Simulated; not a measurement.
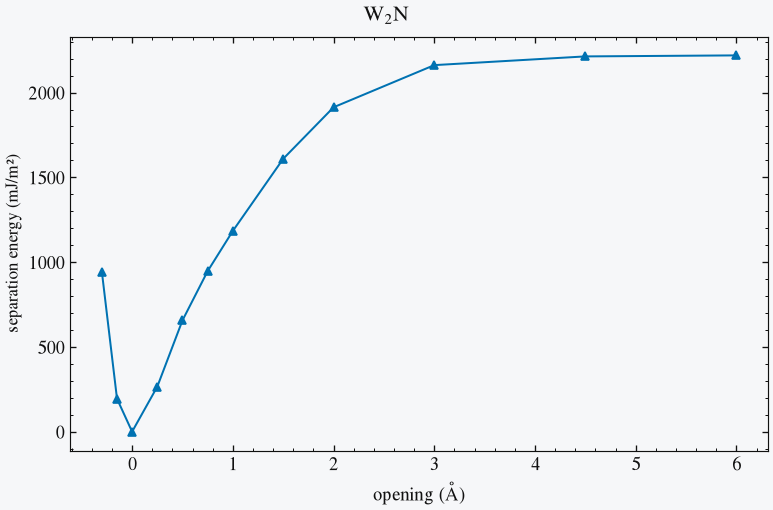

The figure shows the separation energy against opening for W₂N, space group P-3m1 (No. 164).

Starting cell:
```
CELL_PARAMETERS angstrom
-2.83274 0.00000 0.00000
-1.41637 -2.45323 0.00000
0.00000 0.00000 17.58963
ATOMIC_POSITIONS crystal
W 0.00000 0.00000 0.73602
W 0.00000 0.00000 0.58428
W 0.33333 0.33333 0.92244
W 0.66667 0.66667 0.39786
W 0.33333 0.33333 0.07757
W 0.66667 0.66667 0.24273
N 0.00000 0.00000 0.16015
N 0.33333 0.33333 0.81054
N 0.66667 0.66667 0.50976
```

Calculation: rigid opening of a crystal across a plane by lengthening cell vector c along the normal, one cut a cell, unrelaxed, by plane-wave density functional theory with PAW datasets, free energies less that of the undisturbed cell; scalar-relativistic. Level: PBE, no spin polarisation.

wave cutoff 420 eV; k mesh 16×16×3; occupations Gaussian; smearing width 0.15 eV; k shift (0, 0, 0) (mesh steps); start relaxed; height of the cut 0 (fraction of cell vector c).

From this curve and the settings, what does the calculation give for the traction at the same points?

The traction goes from −73.64 GPa at opening −0.30 Å to 0.02 GPa at 6.00 Å, not monotonically, with a high of 16.32 GPa at 0.25 Å.

| opening (Å) | traction (GPa) |
| --- | --- |
| −0.30 | −73.64 |
| −0.15 | −28.55 |
| 0.00 | −0.19 |
| 0.25 | 16.32 |
| 0.50 | 13.71 |
| 0.75 | 10.04 |
| 1.00 | 9.17 |
| 1.50 | 7.50 |
| 2.00 | 4.64 |
| 3.00 | 0.99 |
| 4.50 | 0.08 |
| 6.00 | 0.02 |

Caveats: no spin polarisation, a magnetic state may lie lower.

Time and hardware: 12 of the runs behind this (PBE single point; inputs of 9 atoms) took 22 to 43 s of wall time each (median 31 s), on 2 threads of Arm Neoverse V2. Launch command: `dft run input.yaml --threads 2 --pin off --max-ram 5120MiB --backend cpu --events-out ev --progress --plain --runs-dir out`. The hosts were shared, so the times are rough. The program was a development build.
